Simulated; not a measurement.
# LiB$_{8}$N$_{8}$ (cell with a defect): what the fields show

```
CELL_PARAMETERS angstrom
2.51218 4.35123 0.00000
2.51218 -4.35123 0.00000
0.00000 0.00000 -8.34316
ATOMIC_POSITIONS crystal
B 0.16761 0.33522 0.76337
B 0.16761 0.83239 0.76337
B 0.66667 0.33333 0.77657
B 0.66478 0.83239 0.76337
B 0.33333 0.66667 0.22343
B 0.33522 0.16761 0.23663
B 0.83239 0.66478 0.23663
B 0.83239 0.16761 0.23663
N 0.16614 0.33229 0.22665
N 0.16614 0.83386 0.22665
N 0.66667 0.33333 0.23982
N 0.66771 0.83386 0.22665
N 0.33333 0.66667 0.76018
N 0.33229 0.16614 0.77335
N 0.83386 0.66771 0.77335
N 0.83386 0.16614 0.77335
Li 0.00000 0.00000 0.00000
```

The program warned that a starting moment wasn't kept; spin-polarised.

The calculation used an electronic-structure code, DFT PBE, scalar-relativistic, plane waves, PAW.

The density is the valence pseudo-density of a PAW calculation; it isn't the true density close to the nuclei.

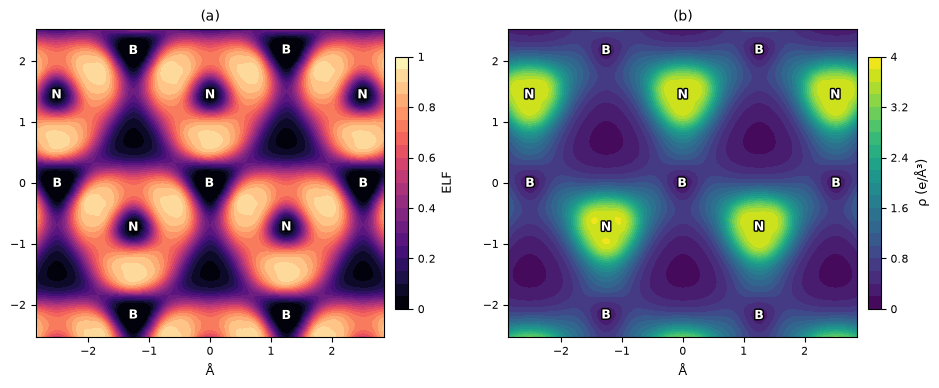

Figure 1. (a) electron localisation function; (b) valence electron density on the (001) plane of the calculation cell.

> What does the map show?

- The section cuts through B and N sites.
- B–N (1.44 Å): ρ is about 1.8 e/Å³ halfway; the ELF peaks at about 0.95 between the atoms: a polar covalent bond.
- Between the atoms the lowest density in this plane is 0.13 e/Å³.

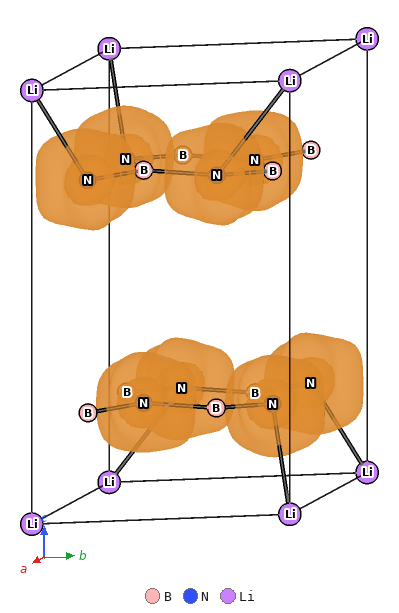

Figure 2. Isosurface of the electron localisation function at 0.7 (orange), seen slightly off an axis. Only the valence region is drawn (cores and ρ < 0.01 e/Å³ removed). Sticks mark near contacts.

> Describe the localisation domains.

At this value the surface marks out eight regions on N in which the atom's valence shell and bonds are merged, counted in one cell of 17 atoms. Any copies at cell faces, edges or corners count once. Along the contacts the grid gives the following. Li–N (2.38 Å): the ELF peaks at about 0.80 in the valence shell of N, 0.7 Å from its nucleus, and falls to about 0 next to Li (a closed-shell, largely ionic contact).

Time and hardware: the PBE relaxation behind this (17 atoms in its input) took 14 s of wall time on 4 threads of Intel Xeon Platinum 8375C (Ice Lake), with a peak memory of 0.59 GiB. Command: `dft run input.yaml --threads 4 --pin off --max-ram 8192MiB --backend cpu --events-out ev --progress --plain --runs-dir out`. The host was shared, and the program was a development build.
